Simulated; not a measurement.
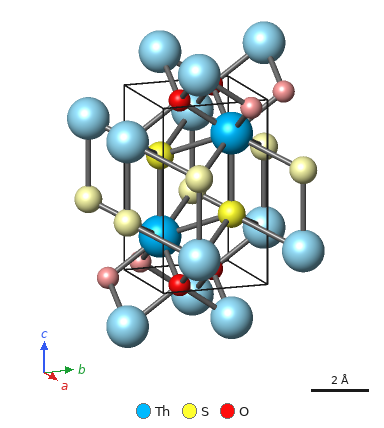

Figure: ball-and-stick view slightly off an axis. The frame is the simulation cell; atoms at its boundary are shown with their periodic copies. The bonded neighbours beyond the faces are included, in fainter colours.

```
CELL_PARAMETERS angstrom
3.93627 0.00000 0.00000
0.00000 3.93627 0.00000
0.00000 0.00000 6.70976
ATOMIC_POSITIONS crystal
Th 0.25000 0.25000 0.20075
Th 0.75000 0.75000 0.79925
S 0.25000 0.25000 0.63830
S 0.75000 0.75000 0.36170
O 0.75000 0.25000 0.00000
O 0.25000 0.75000 0.00000
```

Electronic-structure method: DFT, PAW plane waves, PBE, spin-orbit. Parameters: an energy cutoff of 420 eV, k-point mesh 7×7×4, Methfessel-Paxton smearing of 0.016 eV, no moments seeded, so the run stays non-magnetic, spinor wavefunctions.

Question: Predict the Bader charges.

Answer: Th +2.52 e; S -1.20 e; O -1.32 e.

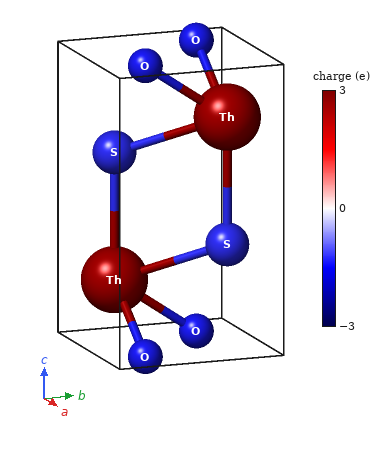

The atoms coloured by those charges.

Where the cell comes from: a measured structure from the Crystallography Open Database, scaled to 98.4 % of the listed volume. No relaxation was applied. It went into a calculation with the program.

At this level of theory the cell isn't at rest (compressed, at 5 GPa), so its distances can differ from those at equilibrium, the more so the softer the solid.

Timing: the run behind this (6 atoms in its input) needed 2.6 min on 2 threads (processor not recorded). The program was a development build.
